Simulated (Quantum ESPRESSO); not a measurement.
**A series of single points on Hf**

System: Hf (1 atom in the cell).
Method: Kohn-Sham DFT of a periodic cell, PBE, SSSP 1.3 efficiency PBE, no spin polarisation (Quantum ESPRESSO 7.5).

The 7 runs differ only in the geometry, by an even scaling of the cell at fixed fractional positions. The structure derives from an entry of the Crystallography Open Database.

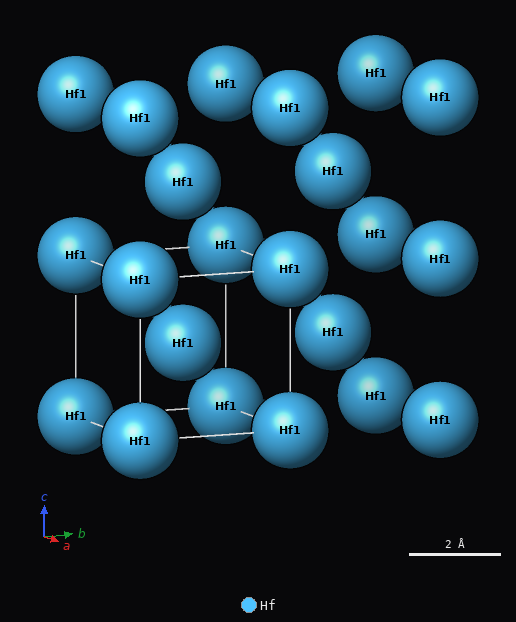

Figure 1. The structure of run 4 (spheres-only view of the cell 2 times as large as that of the calculation, set on its symmetry axes, repeated 1 × 2 × 2, seen slightly off an axis; atoms are numbered from 1 in the order of the input).

### The input of run 4
```
&CONTROL
  calculation = 'scf'
  prefix = 'pwscf'
  outdir = './tmp'
  pseudo_dir = './pseudo'
  tprnfor = .true.
  tstress = .true.
  disk_io = 'low'
/
&SYSTEM
  ibrav = 0
  nat = 1
  ntyp = 1
  ecutwfc = 60
  nbnd = 12
  occupations = 'smearing'
  smearing = 'fd'
  degauss = 0.00367493
/
&ELECTRONS
  conv_thr = 2d-10
  electron_maxstep = 120
  mixing_beta = 0.5
/
ATOMIC_SPECIES
Hf   178.4900 Hf-sp.oncvpsp.upf
CELL_PARAMETERS angstrom
  -1.8050000000    1.8050000000    1.8050000000
   1.8050000000   -1.8050000000    1.8050000000
   1.8050000000    1.8050000000   -1.8050000000
ATOMIC_POSITIONS crystal
Hf     0.0000000000    0.0000000000    0.0000000000
K_POINTS automatic
10 10 10 0 0 0
```

### File pp_density.in of run 4
```
&INPUTPP
  prefix = 'pwscf'
  outdir = './tmp'
  filplot = 'density.dat'
  plot_num = 0
/
&PLOT
  nfile = 1
  filepp(1) = 'density.dat'
  iflag = 3
  output_format = 6
  fileout = 'density.cube'
/
```

### File pp_potential.in of run 4
```
&INPUTPP
  prefix = 'pwscf'
  outdir = './tmp'
  filplot = 'potential.dat'
  plot_num = 11
/
&PLOT
  nfile = 1
  filepp(1) = 'potential.dat'
  iflag = 3
  output_format = 6
  fileout = 'potential.cube'
/
```

### File pp_elf.in of run 4
```
&INPUTPP
  prefix = 'pwscf'
  outdir = './tmp'
  filplot = 'elf.dat'
  plot_num = 8
/
&PLOT
  nfile = 1
  filepp(1) = 'elf.dat'
  iflag = 3
  output_format = 6
  fileout = 'elf.cube'
/
```

Command:
```bash
OMP_NUM_THREADS=1 pw.x -in pw.in > pw.out
OMP_NUM_THREADS=1 pp.x -in pp_density.in > pp_density.out
OMP_NUM_THREADS=1 pp.x -in pp_potential.in > pp_potential.out
OMP_NUM_THREADS=1 pp.x -in pp_elf.in > pp_elf.out
```

Run 5 has the same physical settings and fractional positions; its lattice vectors (Å) are:
```
  -1.816954    1.816954    1.816954
   1.816954   -1.816954    1.816954
   1.816954    1.816954   -1.816954
```

### Results, with one run withheld

```tsv
run	volume per atom (Å³)	free energy per atom, from the lowest run given (meV)	pressure (GPa)
1	22.112	0.03	1.10
2	22.582	0.00	−1.07
3	23.052	6.06	−3.05
4	23.523	17.67	−4.85
5	23.993	?	?
6	24.464	55.50	−7.96
7	24.934	80.84	−9.30
```

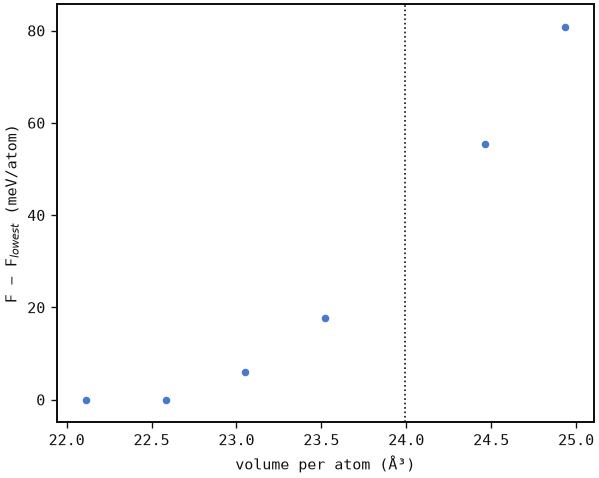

Figure 2. Free energy per atom of the runs given; the dotted line marks run 5.

Fit the runs given and predict run 5.

A cubic polynomial in V^(−2/3) (the Birch–Murnaghan form), fitted to the 6 runs given, misses them by under 0.01 meV per atom. With x = V^(−2/3) − 0.12220 Å⁻², it reads F = 14.392 − 7920.5 x + 1.0405e+06 x² − 1.7696e+06 x³ (meV per atom). At run 5 it gives 34.28 meV per atom, and the run itself gives 34.31. The slope of the fit gives a pressure −dF/dV of −6.47 GPa there, and the run prints −6.48 GPa. The fit has its minimum at 22.347 Å³ per atom, where V d²F/dV² gives 103 GPa: the bulk modulus at this level, since symmetry fixes the shape and the positions.

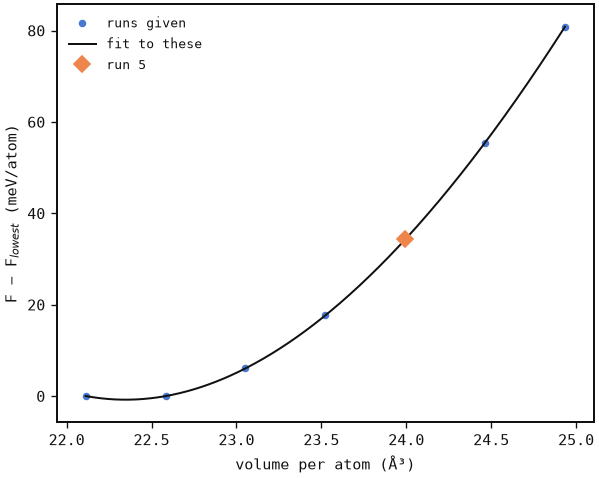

Figure 3. The fit and the withheld run.

### Some lines of the output (run 5)
```
[...]
     unit-cell volume          =     161.9155 (a.u.)^3
     number of k points=    47  Fermi-Dirac smearing, width (Ry)=  0.0037
     total energy              =    -112.81359458 Ry
     total energy              =    -112.81483408 Ry
     total energy              =    -112.81503814 Ry
     total energy              =    -112.81504592 Ry
     total energy              =    -112.81504639 Ry
     total energy              =    -112.81504683 Ry
     the Fermi energy is    13.1718 ev
!    total energy              =    -112.81504683 Ry
     The total energy is F=E-TS. E is the sum of the following terms:
     Computing stress (Cartesian axis) and pressure
          total   stress  (Ry/bohr**3)                   (kbar)     P=      -64.77
```

Notes: Also noted for this run: elf/kin + US not fully implemented. Spin–orbit coupling is left out, which matters for Hf.

Cost: 7 timed runs behind this (PBE single point) took 9.6 to 11 s of wall time each (median 9.8 s), on one thread of Arm Neoverse V1. The hosts were shared with other jobs.
